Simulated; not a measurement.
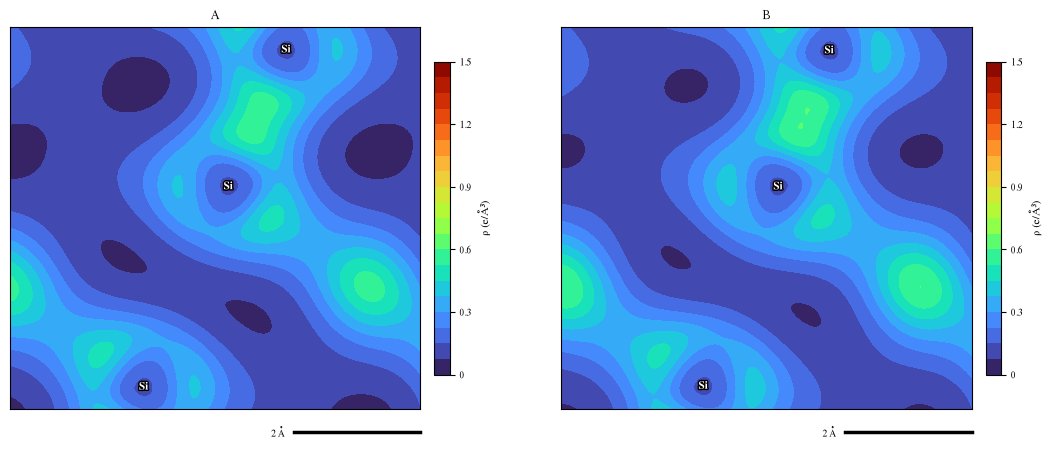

Si. The valence pseudo-density of two cells that differ in size and shape, on the (101̄) plane of each (indices in the axes of the calculation cell), at one length scale and on one colour scale; one has 17.5 and the other 18.5 Å³ an atom.

These are results of DFT PBE, scalar-relativistic, plane waves, PAW, not measurements.

### Which is the denser cell? Describe the effect of the change.

Panel B is the smaller cell, by 5 % in volume. From the larger cell to the smaller, one Si–Si contact goes from 2.35 to 2.30 Å, and the density at its midpoint from 0.56 to 0.6 e/Å³; the pressure goes from 0.5 to 6 GPa.

PAW datasets: the set soft_1.

Run times: of two timed runs behind this (PBE single point), the shorter took 12 s of wall time and the longer 13 s, on 4 threads of Intel Xeon Platinum 8488C (Sapphire Rapids). Shared hosts; development build.
